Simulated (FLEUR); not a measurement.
**A series of single points on CeO**

System: CeO (Fm-3m, 2 atoms in the cell).
Method: Kohn-Sham DFT of a periodic cell, PBE, all-electron, spin-polarised (FLEUR MaX-R8.1 (patched build s14)).

The 7 runs differ only in the geometry, by an even scaling of the cell at fixed fractional positions. The structure derives from a Materials Project entry.

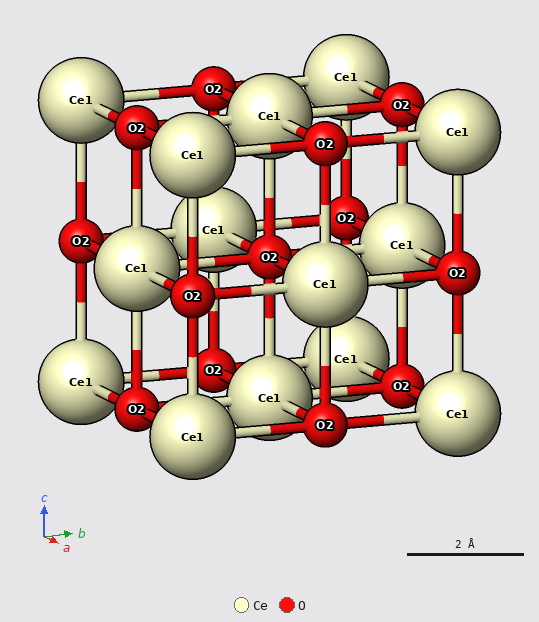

Figure 1. The structure of run 4 (ball-and-stick view of the cell 4 times as large as that of the calculation, set on its symmetry axes, seen at an oblique angle; atoms are numbered from 1 in the order of the input).

### Input of run 4
```
<?xml version="1.0" encoding="UTF-8" standalone="no"?>
<fleurInput fleurInputVersion="0.39">
   <comment>
      CeO                                                                                                 
   </comment>
   <calculationSetup>
      <cutoffs Kmax="4.1" Gmax="12.7" GmaxXC="12.7" numbands="0"/>
      <scfLoop itmax="60" minDistance="0.00001" maxIterBroyd="15" imix="Anderson" alpha="0.05" precondParam="0.0" spinf="2.0"/>
      <coreElectrons ctail="T" frcor="F" kcrel="0" coretail_lmax="0"/>
      <xcFunctional name="pbe" relativisticCorrections="F"/>
      <magnetism jspins="2"/>
      <soc l_soc="F" theta="0.0" phi="0.0" spav="F"/>
      <expertModes spex="0" secvar="F"/>
      <geometryOptimization l_f="T" forcealpha="1.0" forcemix="BFGS" epsdisp="0.0005" epsforce="0.0002"/>
      <ldaU l_linMix="F" mixParam="0.05" spinf="1.0"/>
   </calculationSetup>
   <cell>
      <bzIntegration valenceElectrons="18.0" mode="hist" fermiSmearingEnergy="0.00183747">
         <kPointListSelection listName="default-1"/>
         <!-- k-points included here -->
         <xi:include xmlns:xi="http://www.w3.org/2001/XInclude" href="kpts.xml"> </xi:include>
      </bzIntegration>
      <!-- symmetry operations included here -->
      <xi:include xmlns:xi="http://www.w3.org/2001/XInclude" href="sym.xml"> </xi:include>
      <bulkLattice scale="1.0">
         <bravaisMatrix>
            <row-1>    0.0000000000000000     4.6924572544022602     4.6924572544022602</row-1>
            <row-2>    4.6924572544022602     0.0000000000000000     4.6924572544022602</row-2>
            <row-3>    4.6924572544022602     4.6924572544022602     0.0000000000000000</row-3>
         </bravaisMatrix>
      </bulkLattice>
   </cell>
   <atomSpecies>
      <species name="Cerium (Ce1.000" element="Ce" atomicNumber="58">
         <mtSphere radius="2.55" gridPoints="869" logIncrement="0.015"/>
         <atomicCutoffs lmax="11" lnonsphr="8"/>
         <electronConfig flipSpins="F">
            <coreConfig>(1s1/2) (2s1/2) (2p1/2) (2p3/2) (3s1/2) (3p1/2) (3p3/2) (4s1/2) (3d3/2) (3d5/2) (4p1/2) (4p3/2) (4d3/2) (4d5/2)</coreConfig>
            <valenceConfig>(5s1/2) (5p1/2) (5p3/2) (6s1/2) (5d3/2) (5d5/2) (4f5/2) (4f7/2)</valenceConfig>
            <stateOccupation state="(5d3/2)" spinUp="0.2" spinDown="0.2"/>
            <stateOccupation state="(5d5/2)" spinUp="0.3" spinDown="0.3"/>
            <stateOccupation state="(4f5/2)" spinUp="0.4285714285714" spinDown="0.0"/>
            <stateOccupation state="(4f7/2)" spinUp="0.5714285714286" spinDown="0.0"/>
         </electronConfig>
         <energyParameters s="6" p="5" d="5" f="4"/>
         <lo type="SCLO" l="0" n="5" eDeriv="0"/>
         <lo type="HELO" l="1" n="6" eDeriv="0"/>
         <lo type="HELO" l="1" n="6" eDeriv="1"/>
         <lo type="SCLO" l="2" n="5" eDeriv="2"/>
         <lo type="SCLO" l="3" n="4" eDeriv="2"/>
      </species>
      <species name="Oxygen (O)" element="O" atomicNumber="8">
         <mtSphere radius="1.66" gridPoints="565" logIncrement="0.019"/>
         <atomicCutoffs lmax="7" lnonsphr="5"/>
         <electronConfig flipSpins="F">
            <coreConfig>(1s1/2)</coreConfig>
            <valenceConfig>(2s1/2) (2p1/2) (2p3/2)</valenceConfig>
            <stateOccupation state="(2p1/2)" spinUp="0.666667" spinDown="0.666667"/>
            <stateOccupation state="(2p3/2)" spinUp="1.333333" spinDown="1.333333"/>
         </electronConfig>
         <energyParameters s="2" p="2" d="3" f="4"/>
         <lo type="SCLO" l="0" n="2" eDeriv="2"/>
         <lo type="SCLO" l="1" n="2" eDeriv="2"/>
         <lo type="SCLO" l="2" n="3" eDeriv="2"/>
      </species>
   </atomSpecies>
   <atomGroups>
      <atomGroup species="Cerium (Ce1.000">
         <relPos label="                   1">.0000000000 .0000000000 .0000000000</relPos>
         <force calculate="T" relaxXYZ="TTT"/>
      </atomGroup>
      <atomGroup species="Oxygen (O)">
         <relPos label="                   2">1.000/2.000 1.000/2.000 1.000/2.000</relPos>
         <force calculate="T" relaxXYZ="TTT"/>
      </atomGroup>
   </atomGroups>
   <output dos="F" band="F" slice="F">
      <checks vchk="F" cdinf="F"/>
      <bandDOS minEnergy="-.5*Htr" maxEnergy="0.5*Htr" sigma="0.015" storeEVData="T"/>
      <vacuumDOS vacdos="F" integ="F" star="F" nstars="0" locx1="0.0" locy1="0.0" locx2="0.0" locy2="0.0" nstm="0" tworkf="0.0"/>
      <unfoldingBand unfoldBand="F" supercellX="1" supercellY="1" supercellZ="1"/>
      <plotting iplot="0" polar="F">
         <plot TwoD="T" vec1="  1.0  0.0  0.0" vec2="  0.0  1.0  0.0" vec3="  0.0  0.0  1.0" zero="  0.0  0.0  0.0" file="plot"/>
      </plotting>
      <chargeDensitySlicing numkpt="0" minEigenval="0.0" maxEigenval="0.0" nnne="0" pallst="F"/>
      <specialOutput eonly="F"/>
      <magneticCircularDichroism mcd="F" energyLo="-10.0" energyUp="0.0"/>
   </output>
  <!-- We include the file relax.xml here to enable relaxations (see documentation) -->
  <xi:include xmlns:xi="http://www.w3.org/2001/XInclude" href="relax.xml"> <xi:fallback/> </xi:include>
</fleurInput>
```

Command:
```bash
inpgen -f crystal.txt -profile fastHighL; fleur
```

Run 6 has the same physical settings and fractional positions; its lattice vectors (Å) are:
```
   0.000000    2.515818    2.515818
   2.515818    0.000000    2.515818
   2.515818    2.515818    0.000000
```

### Results, with one run withheld

```csv
run,volume per atom (Å³),"free energy per atom, from the lowest run given (meV)"
1,14.392,40.48
2,14.699,19.91
3,15.005,6.88
4,15.311,0.45
5,15.617,0.00
6,15.923,?
7,16.230,13.69
```

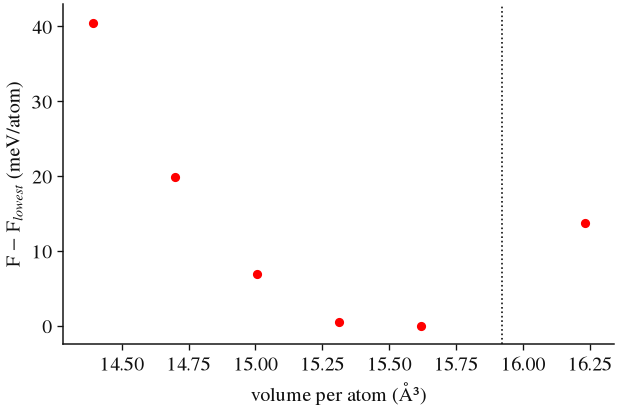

Figure 2. Free energy per atom of the runs given; the dotted line marks run 6.

What should run 6 give?

A cubic polynomial in V^(−2/3) (the Birch–Murnaghan form), fitted to the 6 runs given, misses them by at most 0.05 meV per atom. With x = V^(−2/3) − 0.16305 Å⁻², it reads F = 2.3103 + 2614.9 x + 6.1908e+05 x² + 2.7302e+06 x³ (meV per atom). At run 6 it gives 4.55 meV per atom, and the run itself gives 4.21. The fit has its minimum at 15.493 Å³ per atom, where V d²F/dV² gives 143 GPa: the bulk modulus at this level, since symmetry fixes the shape and the positions.

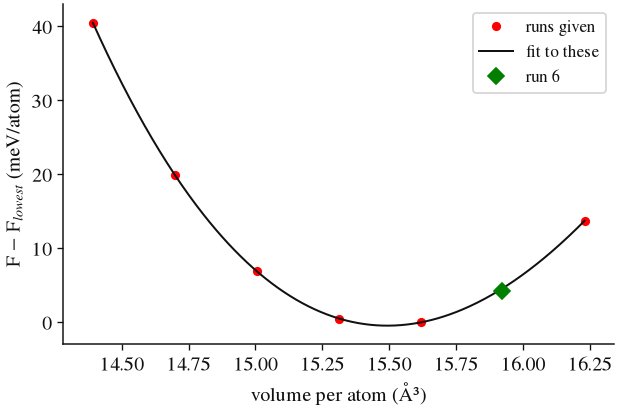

Figure 3. The fit and the withheld run.

### Output (run 6)
```
Welcome to FLEUR        (www.flapw.de)
      MaX-Release 8.1          (www.max-centre.eu)

 ========== k-point set info ==========
 Selected k-point list: default-1
 k-point list type: mesh
 9 x 9 x 9
 Number of k points: 35

 ------------Calculation Setup---------------------------
 Number of OMP-threads    :            1
 Number of basis functions:          335
 Approximate size of matrices (H+S) per k-point:         0.002 GB
 --------------------------------------------------------
 numbands raised from 15 to 19 for this run: at k-point 35 the highest band had the occupation 7.2E-07. With numbands="19" in inp.xml the diagonalization is not repeated.
 numbands raised from 19 to 23 for this run: at k-point 1 the highest band had the occupation 9.9E-09. With numbands="23" in inp.xml the diagonalization is not repeated.

 Iteration:     1   Distance:      21.62434724 me/bohr^3

 Iteration:     2   Distance:      16.36357361 me/bohr^3

 Iteration:     3   Distance:       7.59043539 me/bohr^3

 Iteration:     4   Distance:       6.94566768 me/bohr^3

 Iteration:     5   Distance:       6.87649813 me/bohr^3

 Iteration:     6   Distance:       5.28530841 me/bohr^3

 Iteration:     7   Distance:       3.38013339 me/bohr^3

 Iteration:     8   Distance:       3.48284426 me/bohr^3

 Iteration:     9   Distance:       1.90871464 me/bohr^3

 Iteration:    10   Distance:       2.49326049 me/bohr^3

 Iteration:    11   Distance:       0.66270351 me/bohr^3

 Iteration:    12   Distance:       0.51874040 me/bohr^3

 Iteration:    13   Distance:       0.31052508 me/bohr^3

 Iteration:    14   Distance:       0.37843604 me/bohr^3

 Iteration:    15   Distance:       0.85143818 me/bohr^3

 Iteration:    16   Distance:       0.84120718 me/bohr^3

 Iteration:    17   Distance:       0.78621977 me/bohr^3

 Iteration:    18   Distance:       0.28569987 me/bohr^3

 Iteration:    19   Distance:       0.61565654 me/bohr^3

 Iteration:    20   Distance:       0.47817653 me/bohr^3

 Iteration:    21   Distance:       0.22274702 me/bohr^3

 Iteration:    22   Distance:       0.26954368 me/bohr^3

 Iteration:    23   Distance:       0.21810897 me/bohr^3

 Iteration:    24   Distance:       0.03003670 me/bohr^3

 Iteration:    25   Distance:       0.03010040 me/bohr^3

 Iteration:    26   Distance:       0.02526998 me/bohr^3

 Iteration:    27   Distance:       0.00659294 me/bohr^3

 Iteration:    28   Distance:       0.00304152 me/bohr^3

 Iteration:    29   Distance:       0.00064771 me/bohr^3

 Iteration:    30   Distance:       0.00063467 me/bohr^3

 Iteration:    31   Distance:       0.00025925 me/bohr^3

 Iteration:    32   Distance:       0.00015543 me/bohr^3

 Iteration:    33   Distance:       0.00008375 me/bohr^3

 Iteration:    34   Distance:       0.00003268 me/bohr^3

 Iteration:    35   Distance:       0.00003255 me/bohr^3

 Iteration:    36   Distance:       0.00000892 me/bohr^3

 ********************************************************************
 Run finished successfully
 Stop message:
   all done
 ********************************************************************
```

Wall time of the runs with 2 atoms in the input: PBE equation of state (6 runs), 48 to 76 s each; PBE single point, 2.1 min. They ran on one thread of Intel Xeon 6975P-C (Granite Rapids). The times give a sense of scale, and aren't a controlled comparison. The hosts were shared with other jobs.
